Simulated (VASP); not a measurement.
LaTe (space group Fm-3m, No. 225). Coordinates: the end point of a relaxation with VASP Kohn-Sham DFT of a periodic cell, PBEsol with D3(BJ), VASP PAW PBE potentials, recommended (VASP).

Space group Fm-3m (No. 225). a = 6.306 Å, b = 6.306 Å, c = 6.306 Å, α = 90.00°, β = 90.00°, γ = 90.00°

| atom | site | symmetry | x | y | z |
| --- | --- | --- | --- | --- | --- |
| La | 4a | m-3m | 0.0000 | 0.0000 | 0.0000 |
| Te | 4b | m-3m | 0.5000 | 0.0000 | 0.0000 |

Describe how the polyhedra about La are linked (bonds: La–Te below 3.5 Å).

La: LaTe6 octahedron, sharing corners with six neighbours and edges with twelve neighbours.

They form a three-dimensional framework of corner- and edge-sharing octahedra.

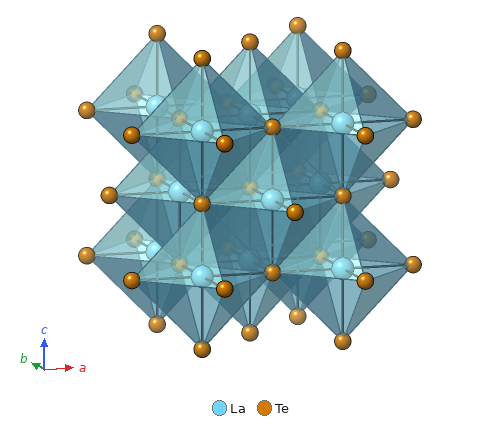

Polyhedra are drawn about La (bonds: La–Te below 3.5 Å); other atoms are plain spheres.

The PBEsol+D3(BJ) cell relaxation behind this (2 atoms in its input) took 5.4 min on one MPI rank of AMD EPYC 7R43 (Zen 3). The command was `mpirun -np 1 vasp_std > vasp.out`. The host was shared with other jobs.
